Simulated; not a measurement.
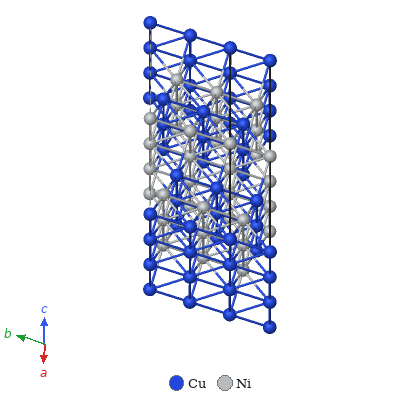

CuNi, space group R-3m (No. 166), a = 2.513 Å, b = 2.513 Å, c = 12.409 Å, α = 90.00°, β = 90.00°, γ = 120.00°. Origin: coordinates from a relaxation with DFT PBE, scalar-relativistic, plane waves, PAW. Forms under 0.4 % of the area are left out.

Estimate the growth shape by the BFDH rule (face distance proportional to 1/d, absences counted).

The forms computed, by share of the surface:

| form | faces | d (Å) | share of area (%) |
| --- | --- | --- | --- |
| {003} | 2 | 4.136 | 44.8 |
| {101} | 6 | 2.144 | 37.4 |
| {012} | 6 | 2.054 | 17.8 |

Widths along a, b and c stand as 1.00 : 1.00 : 0.44.

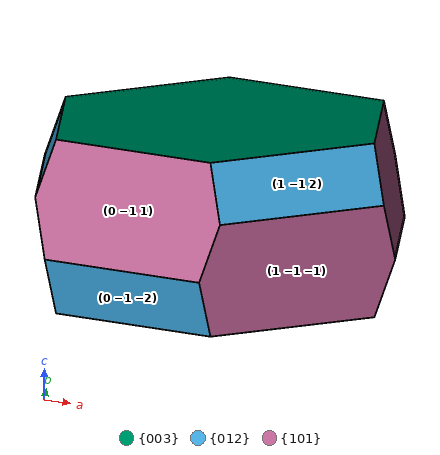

The computed shape, faces indexed. The rule is geometric and ignores bonding and growth conditions.

Run time: a run of the PBE cell relaxation behind this (2 atoms in its input) needed 2.4 min of wall time on one thread of Arm Neoverse V1. The host was shared, so the time is rough. The program was a development build.
